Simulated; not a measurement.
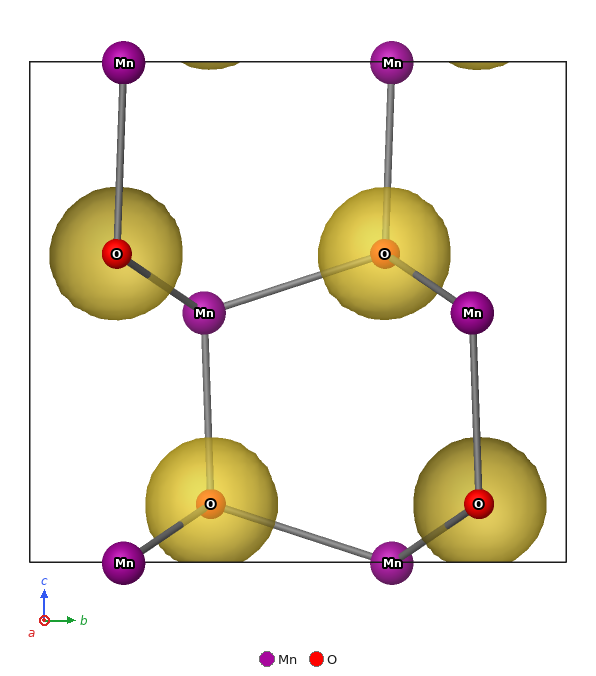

Figure. MnO. Density of the Kohn–Sham states from −19.5 to −18.8 eV about the valence-band maximum (a separate group of bands (semicore or deep states)), scaled to one electron a cell: yellow surface at 0.04 1/Å³, in the conventional cell seen along the a axis.

Space group Cmc2_1; the calculation finds a residual pressure of about −8 GPa at this fixed cell; spin-polarised. Net moment 0.0 μB in the 8-atom cell of the calculation; not all magnetic orders were tried. The cell comes from a database of computed structures, not from a measurement.

These are results of DFT r2SCAN, scalar-relativistic, plane waves, PAW, not measurements.

The plotted fields are those of the smooth pseudo-waves, so they aren't physical inside the PAW spheres.

The calculation's input:

```
crystal:
  lattice:
    - [3.4679459001, 0.0, 0.0]
    - [0.0, 5.8662909848, 0.0]
    - [0.0, 0.0, 5.47315968]
  atoms:
    - { symbol: Mn, position: [0.5, 0.32504907, 0.49765733], spin: -4.0 }
    - { symbol: Mn, position: [0.5, 0.67495093, 0.99765733], spin: -4.0 }
    - { symbol: Mn, position: [0.0, 0.82504717, 0.49764971], spin: 4.0 }
    - { symbol: Mn, position: [0.0, 0.17495283, 0.99764971], spin: 4.0 }
    - { symbol: O, position: [0.0, 0.83766518, 0.11591284], spin: 0.01 }
    - { symbol: O, position: [0.5, 0.3376601, 0.11591947], spin: -0.01 }
    - { symbol: O, position: [0.5, 0.6623399, 0.61591947], spin: -0.01 }
    - { symbol: O, position: [0.0, 0.16233482, 0.61591284], spin: 0.01 }
magnetization:
  spin_polarized: true
basis:
  ecutwfc: 500
  fft_grid_basis: typed
kpoints:
  mp_grid: { grid: [8, 4, 6] }
hamiltonian:
  xc: r2scan
  pseudopotentials: { kind: paw }
scf:
  occupations: { method: gaussian, width: 0.05 }
  n_extra_bands: 10
output:
  forces: true
  stress: false
  eigenvalues: true
  bader: false
  write_density: false
  volumetric_format: npy
  populations: true
  band_densities:
    - { e_range: [-0.93, -0.32] }
    - { e_range: [0.32, 0.93] }
    - { e_range: [-2.47, -0.3] }
    - { e_range: [-5.95, -4.03] }
    - { e_range: [-19.78, -19.17] }
  dos:
    e_range: [-30, 8]
    de: 0.02
    method: { smearing: { sigma: 0.03, scheme: gaussian } }
    projected: { site_lists: { Mn: [Mn], O: [O] } }
checkpoint:
  read: start.run
  write: ck
  compress: false
  write_wavefunctions: false
  write_every: 100000
```

Command:

```sh
dft run input.yaml --threads 2 --pin off --max-ram 4096MiB --backend cpu --events-out ev --progress --plain --runs-dir out
```

The picture shows the conventional cell (a = 3.47 Å, b = 5.87 Å, c = 5.47 Å, α = 90.00°, β = 90.00°, γ = 90.00°).

**What is the character of these states?**

Projected on a minimal set of atomic orbitals (Löwdin), they are O 2s (90 %).
- In space (atomic cells sized by Bader volumes) the density divides as O about 95 % and Mn little.
- The group holds 8 electrons when full, in the cell of the calculation (8 atoms).
- Little of the density lies between the atoms' surroundings.

Run time: 120 s on 2 threads of Arm Neoverse N1 (shared host), peak memory 0.93 GiB.
